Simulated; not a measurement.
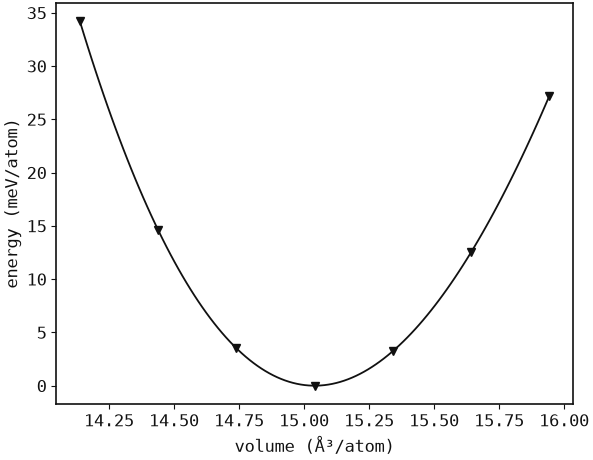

Plotted: energy against volume for Ge₂Mo, space group I4/mmm (No. 139).

Structure:
```
CELL_PARAMETERS angstrom
-1.66010 1.66010 4.09319
1.66010 -1.66010 4.09319
1.66010 1.66010 -4.09319
ATOMIC_POSITIONS crystal
Mo 0.00000 0.00000 0.00000
Ge 0.33833 0.33833 0.00000
Ge 0.66167 0.66167 0.00000
```

How it was computed, with an electronic-structure code: plane-wave DFT, no spin polarisation; energies at scaled volumes of the given cell, shape and fractions fixed, counted from the fit's minimum, third-order Birch-Murnaghan fit. Level: r2SCAN.

k mesh 11×11×11; occupations Fermi–Dirac; smearing width 0.05 eV; potentials built-in PAW; wave cutoff 500 eV; density cutoff 2000 eV.

From this curve and the settings, what does the calculation give for the pressure at the same points?

The pressure falls from 12.86 GPa at volume 14.14 Å³/atom to −9.13 GPa at 15.94 Å³/atom, and changes sign near 15.04 Å³/atom.

```json
{"volume (Å³/atom)": "14.14", "pressure (GPa)": "12.86"}
{"volume (Å³/atom)": "14.44", "pressure (GPa)": "8.08"}
{"volume (Å³/atom)": "14.74", "pressure (GPa)": "3.81"}
{"volume (Å³/atom)": "15.04", "pressure (GPa)": "0.00"}
{"volume (Å³/atom)": "15.34", "pressure (GPa)": "-3.40"}
{"volume (Å³/atom)": "15.64", "pressure (GPa)": "-6.43"}
{"volume (Å³/atom)": "15.94", "pressure (GPa)": "-9.13"}
```

Limits of the calculation: the atomic fractions, and in a volume scan the shape, are frozen while scaling, which makes layered, chain and framework solids too stiff.

A run of the r2SCAN equation of state behind this (3 atoms in its input) needed 1.7 min on one thread of Intel Xeon at 2.3 GHz. The host was shared, so the time is rough. The program was a development build.
